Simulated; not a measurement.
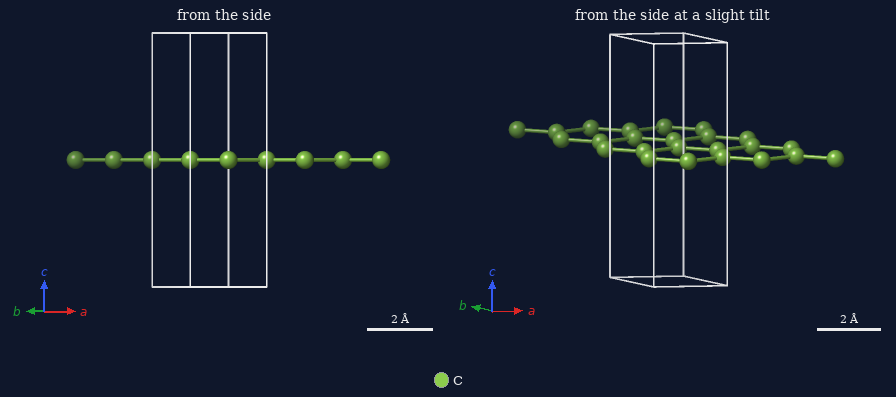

A ball-and-stick picture of a periodic sheet, seen from the side and from the side at a slight tilt. The surface normal points up in side views; the box is the simulation cell. 3×4 cells are drawn in the plane, with atoms at the edges repeated.

The cell holds 2 C.

> Give the thickness from the bottom atom to the top atom.

About 0.0 Å from the lowest to the highest atom, with about 8 Å of vacuum to the next image.

> What does the bonding look like?

C is surrounded by three C in a trigonal planar arrangement at about 1.4 Å. The contacts within bonding distance build C layers parallel to the surface.

Its origin is a structure listed in the Materials Project. The cell was then strained or its atoms displaced on purpose. The program was used for an electronic-structure calculation on it.

At this level of theory the run's own cell isn't at rest (compressed, at 18 GPa), so its distances can differ from those at equilibrium, the more so the softer the solid.

Cost: the r2SCAN single point behind this (2 atoms in its input) took 11 s on 2 threads of Intel Xeon Platinum 8259CL (Skylake/Cascade Lake), with a peak memory of 0.59 GiB. The host was shared with other jobs. The program was a development build.
